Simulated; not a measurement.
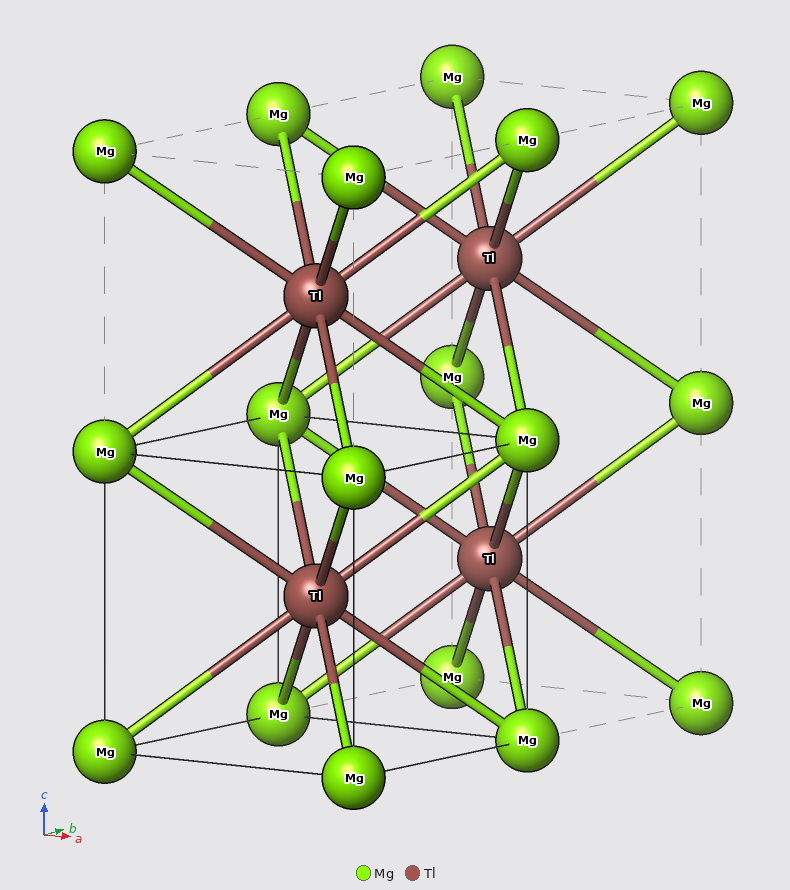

The crystal in a ball-and-stick representation, seen from a general direction. The picture spans 1×2×2 cells, one conventional unit cell being drawn with solid lines. Cell: a = 3.635 Å, b = 3.635 Å, c = 3.635 Å, α = 90.00°, β = 90.00°, γ = 90.00°.

- It has the composition MgTl.
- Space group: Pm-3m (No. 221). Lattice: primitive cubic.
- This arrangement goes by the name caesium chloride (CsCl, B2) type.
- In the cell are 1 Mg, 1 Tl, which makes 1 formula unit.
- The neighbours of Mg are eight Tl in a cubic arrangement at about 3.1 Å. The Tl atoms are each bonded to eight Mg in a cubic arrangement at about 3.1 Å.
- The bonds build a three-dimensional framework.

The model was built from a structure as deposited in the Crystallography Open Database. Earlier steps of the study may have refined or changed the cell and positions. The program was used for an electronic-structure calculation on it.

Timing: a run of the PBE single point behind this (2 atoms in its input) needed 0.88 s of wall time on one thread (processor not recorded). The program was a development build.
